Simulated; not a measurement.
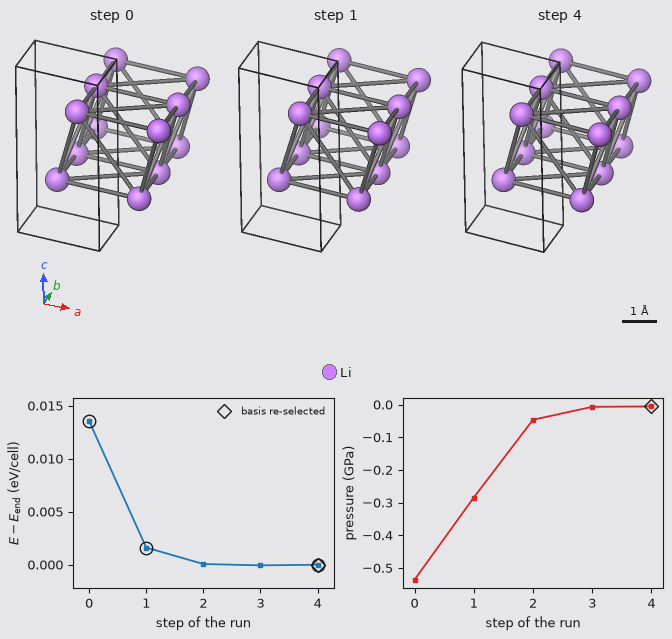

Frames of a relaxation of solid Li (set up in P-1), marked on the history of the run. Style: ball-and-stick. Shown: the cell of the calculation, repeated 2 × 3 × 1 with one cell outlined, slightly off an axis.

The run lets cell and atoms move.

The calculation used Kohn-Sham DFT of a periodic cell, PBE0, built-in PAW.

The input:
```yaml
crystal:
  lattice:
    - [3.109072, 0.089731, 0.01608]
    - [-1.476826, 2.612963, -0.091304]
    - [0.026325, -0.157399, 5.175389]
  atoms:
    - { symbol: Li, position: [0.6666666667, 0.3333333333, 0.75] }
    - { symbol: Li, position: [0.3333333333, 0.6666666667, 0.25] }
hamiltonian:
  xc: pbe0
  pseudopotentials: { kind: paw }
kpoints:
  mp_grid: { grid: [5, 5, 3] }
scf:
  occupations: { method: methfessel_paxton, width: 0.1 }
output:
  forces: true
  stress: true
relax:
  f_tol: 0.01
  max_steps: 40
  cell: { stress_tol: 0.05 }
```

Run as
```bash
dft run input.yaml --threads 2 --pin off --max-ram 5632MiB --backend cpu --events-out ev --progress --plain --runs-dir out
```

> Describe the path.

After 3 accepted moves (4 points after the start) the energy has fallen by 13.6 meV per cell of the calculation. Largest force component: 0.032 eV/Å at the start, 0.0011 eV/Å at the end. The pressure goes from −0.54 to −0.01 GPa. The SCF was repeated once at an unchanged geometry on a basis and grid sized afresh for the cell, which shifted the energy by 0.1 meV per cell of the calculation at most. The largest moves relative to the cell, 0.019 Å, are those of Li atoms. The drawn cell changes as follows: a 3.110 → 3.027 Å (−2.7 %), b 3.003 → 3.047 Å (+1.5 %), c 5.178 → 5.085 Å (−1.8 %), α 93.4° → 92.9°, β 89.5° → 90.6°, γ 117.8° → 119.1°; the volume changes by −4.2 %. Near-neighbour distances that change, for instance: Li–Li 3.140 → 3.025 Å, Li–Li 3.110 → 3.027 Å, Li–Li 3.158 → 3.078 Å, Li–Li 3.205 → 3.147 Å. The space group stays P-1 (No. 2). Energy changes below include the shifts from bases selected anew. From step 0 to 1: Li atoms move most (0.04 Å), volume −2.2 %, energy −12.0 meV per cell of the calculation. From step 1 to 4: Li atoms move most (0.03 Å), volume −2.1 %, energy −1.6 meV per cell of the calculation.

```csv
step,"E − E(0), meV/atom","largest force component, eV/Å","pressure, GPa","volume, Å³/atom",note
0,0.00,0.0318,-0.54,21.344,
1,-5.98,0.0046,-0.28,20.874,
2,-6.75,0.0036,-0.05,20.499,
3,-6.82,0.0011,-0.01,20.440,
4,-6.79,0.0011,-0.01,20.440,"same geometry, new basis"
```

Limits of the set-up: the k-point mesh may be coarse for a cell with partly filled bands.

The PBE0 cell relaxation behind this (2 atoms in its input) took 2.3 min of wall time on 2 threads of Intel Xeon at 2.5 GHz (Skylake/Cascade Lake), with a peak memory of 0.56 GiB. The host was shared, so the time is rough. The program was a development build.
